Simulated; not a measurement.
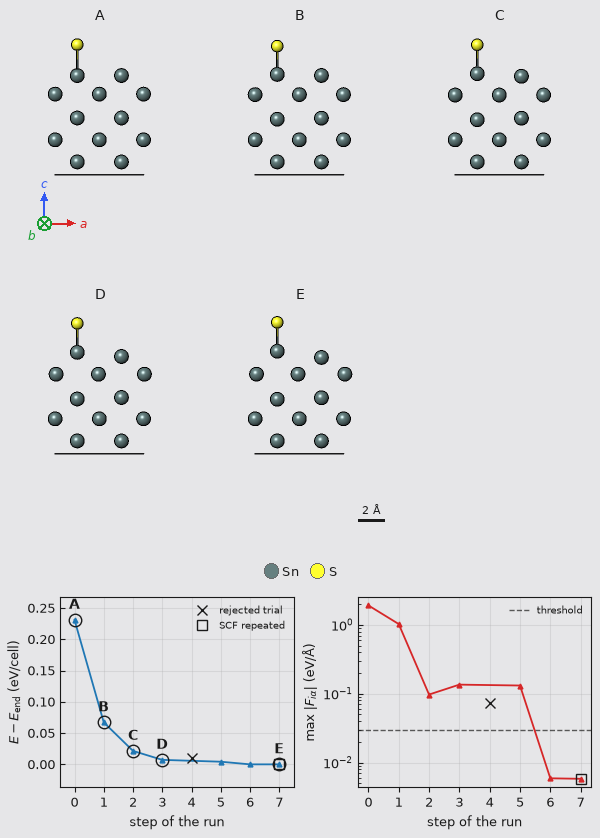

Frames of a constrained relaxation of a slab of composition Sn$_{10}$S (cut from the I4/mmm phase), marked on the history of the run. A ball-and-stick model of the 1 × 2 repeat of the cell, outlined in the plane, without the vacuum, seen along the b axis.

Case: S put at a top Sn site. The slab is the (1 0 0) face of Sn with S on it. 4 atoms are held fixed.

These are results of an electronic-structure code, DFT PBE, scalar-relativistic, plane waves, PAW, not measurements.

Input
```yaml
crystal:
  lattice:
    - [6.9621627756, 0.0, 0.0]
    - [0.0, 4.6186495791, 0.0]
    - [0.0, 0.0, 25.9621627756]
  atoms:
    - { symbol: Sn, position: [0.25, 0.5, 0.3273995343] }
    - { symbol: Sn, position: [0.75, 0.5, 0.3273995343] }
    - { symbol: Sn, position: [0.5, 0.0, 0.394440971] }
    - { symbol: Sn, position: [0.0, 0.0, 0.394440971] }
    - { symbol: Sn, position: [0.75, 0.5, 0.4606868391] }
    - { symbol: Sn, position: [0.25, 0.5, 0.4606868391] }
    - { symbol: Sn, position: [0.0, 0.0, 0.5331761446] }
    - { symbol: Sn, position: [0.5, 0.0, 0.5331761446] }
    - { symbol: Sn, position: [0.25, 0.5, 0.5895399631] }
    - { symbol: Sn, position: [0.75, 0.5, 0.5895399631] }
    - { symbol: S, position: [0.25, 0.5, 0.6835228882] }
basis:
  ecutwfc: 420
kpoints:
  mp_grid: { grid: [4, 6, 1] }
hamiltonian:
  xc: pbe
scf:
  occupations: { method: gaussian, width: 0.1 }
output:
  forces: true
  eigenvalues: true
  write_density: true
  write_potential: true
  elf: true
  volumetric_format: npy
relax:
  adjacent_minimum: "off"
  f_tol: 0.03
  max_steps: 70
  constraints: [{ sites: [0, 1, 2, 3] }]
efield:
  axis: 3
  dipole_correction: true
  ramp_width: 0.04
```

Command:
```bash
dft run input.yaml --threads 2 --pin off --max-ram 5120MiB --backend cpu --events-out ev --progress --plain --runs-dir out
```

### What happens along the run?

Over 5 accepted moves (7 points after the start) the energy falls by 0.231 eV per cell of the calculation. Largest force component left free by the constraints: 1.9 eV/Å at the start, 0.0058 eV/Å at the end. The line search rejected the trial step at point 4 of the run, counted from 0. 1 step only repeated the SCF at the same geometry. Sn9 moves most: 0.26 Å along the normal (+c). Largest moves by element: Sn 0.26 Å, S 0.09 Å. The cell doesn't change. Among the contacts that change: Sn9–S11 2.440 → 2.272 Å. From step 0 to 1: S11 moves most (0.13 Å), energy −0.164 eV per cell of the calculation. From step 1 to 2: S11 moves most (0.11 Å), energy −45.6 meV per cell of the calculation. From step 2 to 3: Sn10 moves most (0.10 Å), energy −14.3 meV per cell of the calculation. From step 3 to 7: Sn9 moves most (0.09 Å), energy −7.2 meV per cell of the calculation.

```
step  E − E(0), meV/atom  largest force component, eV/Å                         note
   0                0.00                         1.9183                             
   1              -14.90                         1.0290                             
   2              -19.05                         0.0972                             
   3              -20.35                         0.1355                             
   4              -20.11                         0.0737                     rejected
   5              -20.62                         0.1315                             
   6              -21.00                         0.0059                             
   7              -21.00                         0.0058  same geometry, SCF repeated
```

Limits of the set-up: the periodic images lie only 4.6 Å apart, so the values are limited by the cell's size.

Timing: the PBE relaxation behind this (11 atoms in its input) took 7.5 min (wall time) on 2 threads of Arm Neoverse V1, with a peak memory of 1.5 GiB. The host was shared, so the time is rough. The program was a development build.
